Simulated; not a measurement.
Here is a crystal structure:

```
Sn Ir
1.0
     6.33800    0.00000    0.00000
     0.00000    6.33800    0.00000
     0.00000    0.00000    6.33800
Sn Ir
8 4
Direct
  0.25000 0.75000 0.75000
  0.25000 0.25000 0.75000
  0.25000 0.25000 0.25000
  0.25000 0.75000 0.25000
  0.75000 0.75000 0.25000
  0.75000 0.25000 0.25000
  0.75000 0.25000 0.75000
  0.75000 0.75000 0.75000
  0.00000 0.00000 0.00000
  0.00000 0.50000 0.50000
  0.50000 0.00000 0.50000
  0.50000 0.50000 0.00000
```

Q: Give a crystallographic description of this input.

A: Formula: Sn₂Ir. The symmetry is that of Fm-3m (No. 225), on a face-centred cubic lattice. Type of structure: fluorite (CaF₂ type). The cell has 12 atoms, namely 8 Sn, 4 Ir. Each Sn has four Ir in a tetrahedral arrangement at 2.74 Å. The Ir atoms are each bonded to eight Sn in a cubic arrangement at 2.74 Å. The bonds build a three-dimensional framework.

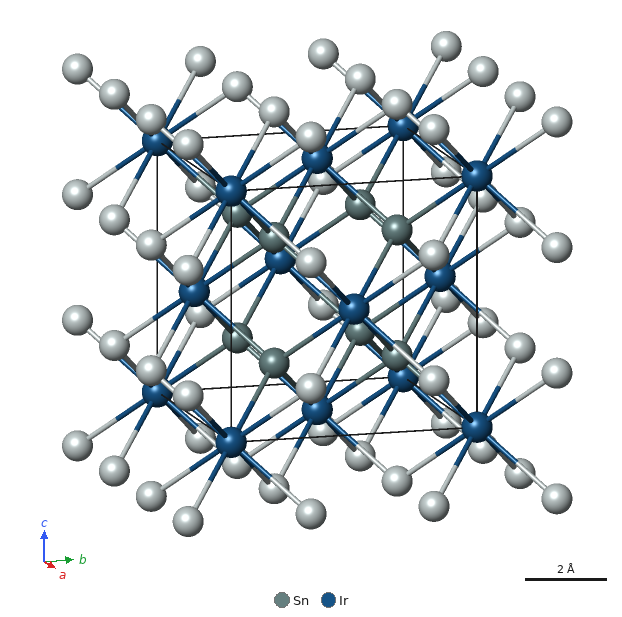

The figure gives a ball-and-stick picture of the atoms, viewed slightly off an axis. Thin lines show the conventional unit cell, with boundary atoms drawn in all their periodic places. Periodic images bonded to atoms of the box are shown as well, in fainter colours.

The structure was taken from a structure as deposited in the Crystallography Open Database. Earlier steps of the study may have refined or changed the cell and positions. The program was used for an electronic-structure calculation on it.

The PBE+D3(BJ) single point behind this (3 atoms in its input) needed 4.7 s of wall time on one thread (processor not recorded). Launch command: `dft run input.yaml --threads 1 --pin off --max-ram 1331MiB --backend cpu --events-out ev --progress --plain --runs-dir out`. The program was a development build.
